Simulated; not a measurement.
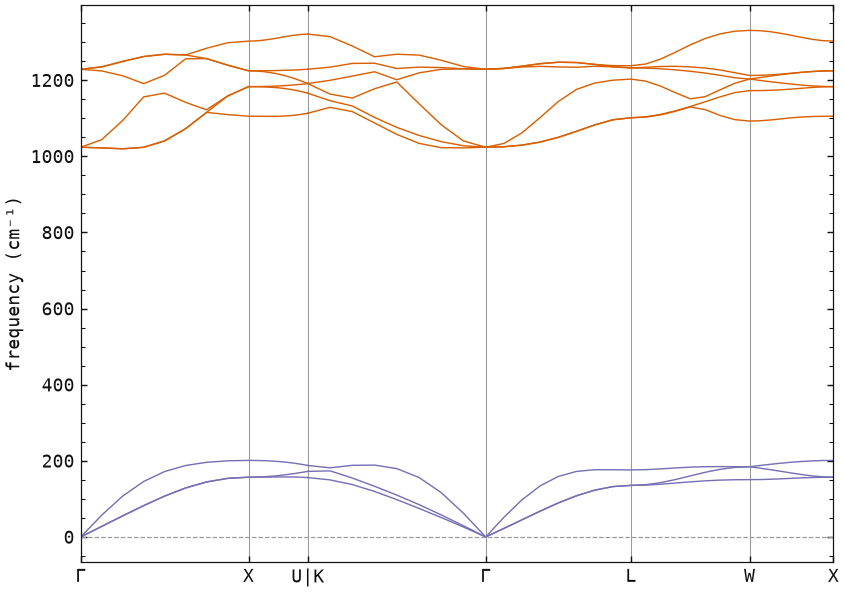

Plotted: phonon dispersion along Γ–X–U|K–Γ–L–W–X for NbH₂, space group Fm-3m (No. 225). Imaginary frequencies are drawn as negative. The three lowest branches are drawn in a second colour.

Starting cell:
```
Nb H
1.0
     0.00000    2.29651    2.29651
     2.29651    0.00000    2.29651
     2.29651    2.29651    0.00000
Nb H
1 2
Cartesian
  0.0000 0.0000 0.0000
  1.1483 1.1483 1.1483
  3.4448 3.4448 3.4448
```

Calculation: harmonic phonon frequencies at points of high symmetry, interpolated from the force constants of a q mesh with the long-range term in polar insulators, imaginary frequencies are negative; plane waves with PAW datasets, Γ-centred k mesh. Level: PBE, no spin polarisation.

- wave cutoff: 420 eV
- k mesh: 16×16×16
- occupations: Fermi–Dirac
- smearing width: 0.15 eV
- volume relative to the relaxed cell: 1.02
- phonon method: linear response
- q mesh: 4×4×4

This calculation gives: highest frequency on the path 1330.9 cm⁻¹ and lowest frequency at U 156.0 cm⁻¹.

Now the cell is compressed by 3.9 % in volume, to 7.76 Å³/atom. How do these quantities change?

The highest frequency on the path rises from 1330.9 to 1391.3 cm⁻¹ (+4.5 %) and the lowest frequency at U rises from 156.0 to 162.5 cm⁻¹ (+4.2 %). The shift of the highest frequency on the path amounts to a Grüneisen parameter of 1.11.

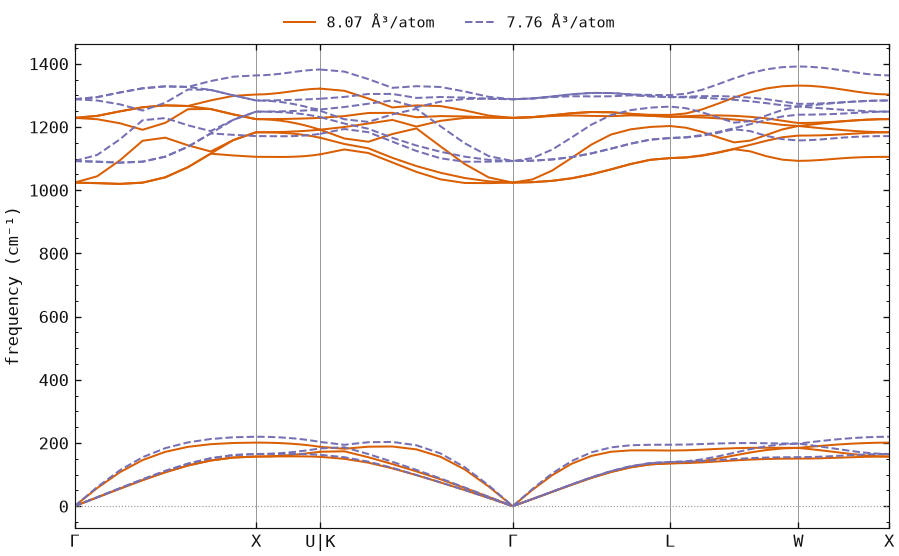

The two results together.

For both, limits of the calculation: metal sensitive to the k mesh.

Of two timed runs behind this (PBE phonon), the shorter took 6.4 min of wall time and the longer 7.1 min, on 2 threads (processor not recorded). The program was a development build.
